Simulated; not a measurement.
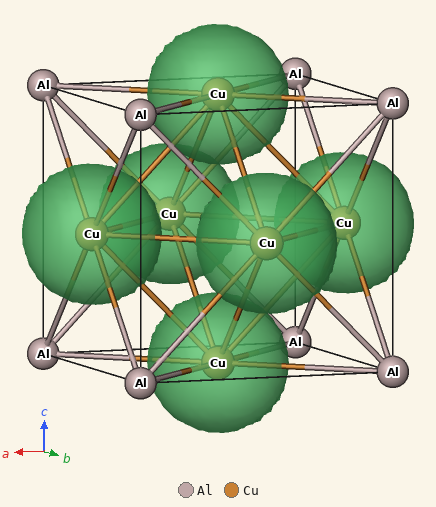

AlCu3. Isosurface of the valence pseudo-density at 0.5 e/Å³ (green), seen at an oblique angle. Sticks mark near contacts.

Space group Pm-3m; a cell that goes back to a database of computed crystals (as listed there, or changed since), not necessarily the ambient phase; computed without spin polarisation.

Computed with an electronic-structure code, DFT PBEsol, scalar-relativistic, plane waves, PAW.

```yaml
crystal:
  lattice:
    - [3.63187, 0.00000, 0.00000]
    - [0.00000, 3.63187, 0.00000]
    - [0.00000, 0.00000, 3.63187]
  atoms:
    - { symbol: Al, position: [0.00000, 0.00000, 0.00000] }
    - { symbol: Cu, position: [0.50000, 0.50000, 0.00000] }
    - { symbol: Cu, position: [0.50000, 0.00000, 0.50000] }
    - { symbol: Cu, position: [0.00000, 0.50000, 0.50000] }
```

### What does this surface tell about the bonding?

At this value the density breaks into separate islands; it holds about 85 % of the electrons treated as valence (semicore included). It bridges none of the near contacts. It is pinched off along the sampled Al–Cu (2.57 Å) and Cu–Cu (2.57 Å) contacts. On the grid the lowest density along these lines, outside the cores, is 0.23 e/Å³ (Al–Cu, 2.57 Å) and 0.28 e/Å³ (Cu–Cu, 2.57 Å).

The PBEsol single point behind this (4 atoms in its input) took 12 s (wall time) on one thread of Intel Xeon Platinum 8259CL (Skylake/Cascade Lake), with a peak memory of 0.49 GiB. Command: `dft run input.yaml --threads 1 --pin off --max-ram 2560MiB --backend cpu --events-out ev --progress --plain --runs-dir out`. The host was shared with other jobs. The program was a development build.
